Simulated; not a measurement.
System: HfO$_{2}$.

Input file:

```
crystal:
  lattice:
    - [5.0803194, 0.0, 0.0]
    - [0.0, 5.16486745, 0.0]
    - [0.0, 0.0, 4.89088365]
  atoms:
    - { symbol: Hf, position: [0.22259082, 0.78179958, 0.27206794] }
    - { symbol: Hf, position: [0.72259082, 0.71820042, 0.72793206] }
    - { symbol: Hf, position: [0.77740918, 0.21820042, 0.27206794] }
    - { symbol: Hf, position: [0.27740918, 0.28179958, 0.72793206] }
    - { symbol: O, position: [0.18681532, 0.16364878, 0.10453462] }
    - { symbol: O, position: [0.68681532, 0.33635122, 0.89546538] }
    - { symbol: O, position: [0.81318468, 0.83635122, 0.10453462] }
    - { symbol: O, position: [0.31318468, 0.66364878, 0.89546538] }
    - { symbol: O, position: [0.0, 0.5, 0.48905445] }
    - { symbol: O, position: [0.5, 0.0, 0.51094555] }
    - { symbol: O, position: [0.0, 0.0, 0.57562499] }
    - { symbol: O, position: [0.5, 0.5, 0.42437501] }
hamiltonian:
  xc: pbe
  pseudopotentials: { kind: paw }
kpoints:
  mp_grid: { grid: [4, 4, 5] }
scf:
  occupations: { method: fermi_dirac, width: 0.05 }
output:
  forces: true
  stress: true
  eigenvalues: true
  write_density: true
  write_potential: true
  elf: true
  volumetric_format: npy
```

Launched as:

```sh
dft run input.yaml --threads 4 --pin off --max-ram 11264MiB --backend cpu --events-out ev --progress --plain --runs-dir out
```

Below, planes, directions and counts refer to the conventional cell (a = 5.08 Å, b = 5.16 Å, c = 4.89 Å, α = 90.00°, β = 90.00°, γ = 90.00°).

Space group P2₁2₁2; a cell that goes back to a database of computed crystals (as listed there, or changed since), not necessarily the ambient phase; computed pressure about 10 GPa in this cell.

All numbers below come from an electronic-structure code, Kohn-Sham DFT of a periodic cell, PBE, built-in PAW.

> Predict the valence pseudo-density and electron localisation function between the atoms.

Hf–O (1.99 Å): ρ is about 0.99 e/Å³ halfway; the ELF peaks at about 0.80 in the valence shell of O, 0.6 Å from its nucleus, and drops to about 0.20 between the two atoms: no localised pair shows between them.
Hf–Hf (3.19 Å): ρ is about 0.17 e/Å³ halfway; the ELF is about 0.10 at the midpoint; no localised pair shows between them.
Hf–O (2.18 Å): ρ at the midpoint is about 0.61 e/Å³; the ELF peaks at about 0.85 in the valence shell of O, 0.6 Å from its nucleus, and drops to about 0.15 between the two atoms; no localised pair shows between them.

> Does the calculation make it a metal, or give it a gap?

It is gapped, with a Kohn–Sham gap of 3.9 eV on the k-point mesh (the band edges may lie off the mesh, which would make the gap smaller).

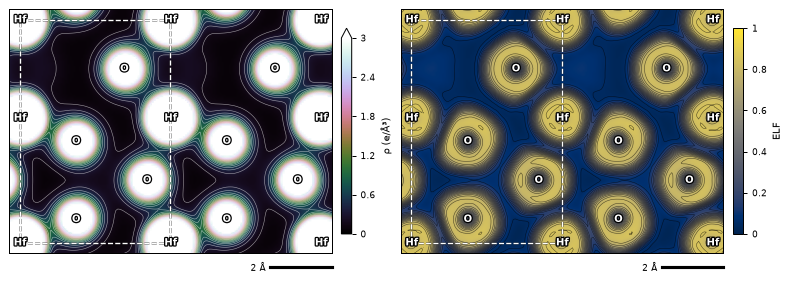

Computed valence pseudo-density and electron localisation function on the (11̄0) plane of the conventional cell, in this order. 

Timing: the PBE single point behind this (12 atoms in its input) took 10 s of wall time on 4 threads of Arm Neoverse V2, with a peak memory of 0.68 GiB. The host was shared, and the program was a development build.
